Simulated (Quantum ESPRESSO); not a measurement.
# CrTe₂: band-structure run (part 3 of 3)

The same run, continued: CrTe₂ (P-3m1, 3 atoms in the cell); Kohn-Sham DFT of a periodic cell, r2SCAN, SG15 PBE 1.2, spin-polarised (Quantum ESPRESSO 7.5); cutoff 952.4 eV, 4×4×3 k-mesh, fermi-dirac of 0.05 eV, collinear spins. The structure derives from a Materials Project entry.

Geometry of the input (Å; fractional positions):
```
3.8633  0.0000  0.0000
-1.9316  3.3457  0.0000
0.0000  0.0000  6.1996
Te 0.6667  0.3333  0.7479
Te 0.3333  0.6667  0.2521
Cr 0.0000  0.0000  0.5000
```

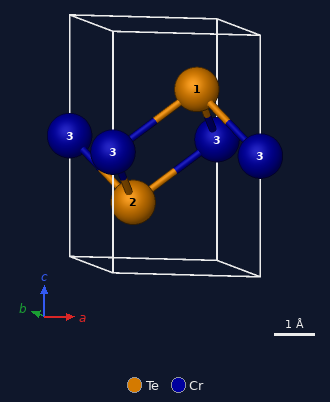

Fig. 1: The input geometry (ball-and-stick view of the cell of the calculation, seen slightly off an axis; atoms are numbered from 1 in the order of the input). An atom can appear more than once, as a periodic image.

Key numbers

| quantity | value |
| --- | --- |
| outcome | converged |
| space group (tolerance 0.01 Å) | P-3m1 (164) |
| electrons treated | 46 |
| free energy | −7014.2902 eV |
| Fermi energy | 10.272 eV |
| gap on the k-point mesh | none (metallic) |
| net moment of the cell | 2.48 μB |
| integrated absolute moment | 4.40 μB |
| largest force (length of the vector) | 0.047 eV/Å |
| hardware | 2 threads of Intel Xeon @ 2.50GHz (Skylake/Cascade Lake), 192 GiB of memory available, shared host |
| wall time | 18 min (CPU time 36 min) |
| peak memory | 0.48 GiB |

Further notes kept with the run: potentials made for another functional. Points of doubt noted for this run: coarse mesh; potentials made for another functional.
